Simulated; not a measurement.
ErSF (P4/nmm, No. 129): a calculation's starting geometry.

```yaml
crystal:
  lattice:
    - [3.74610, 0.00000, 0.00000]
    - [0.00000, 3.74610, 0.00000]
    - [0.00000, 0.00000, 6.81340]
  atoms:
    - { symbol: F, position: [0.00000, 0.00000, 0.00000] }
    - { symbol: F, position: [0.50000, 0.50000, 0.00000] }
    - { symbol: S, position: [0.50000, 0.00000, 0.64490] }
    - { symbol: S, position: [0.00000, 0.50000, 0.35510] }
    - { symbol: Er, position: [0.50000, 0.00000, 0.22864] }
    - { symbol: Er, position: [0.00000, 0.50000, 0.77136] }
```

Question: What will a dark-field STEM-like image along [111] show? The image is simulated as a sum over atoms of Z^1.6, blurred by a 0.58 Å probe (no channelling). The probe carries 15 % of its weight in a tail 2.5 times as wide. Shot noise and a slight drift were added.

Answer: The columns repeat on a centred rectangular net of 4.18 × 5.30 Å (plane group c2mm). The brightest columns hold 2 Er per repeat. The S and F columns make no clear peak of their own: they are too faint or too near a brighter column. The shortest distance between visible columns is 3.37 Å in projection (between Er columns). Along the beam the structure repeats every 8.63 Å (by the cell; the image doesn't show it).

```csv
column,atoms along the beam per repeat,peak brightness
Er,2 Er,100 %
S,1 S,5 %
F,1 F,<5 %
```

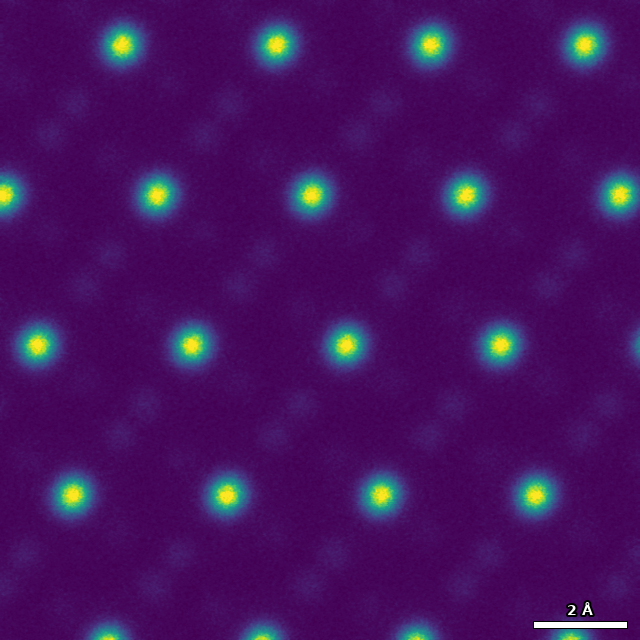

The simulated image.

Run time: the run behind this (6 atoms in its input) took 22 s of wall time on 2 threads (processor not recorded). The program was a development build.
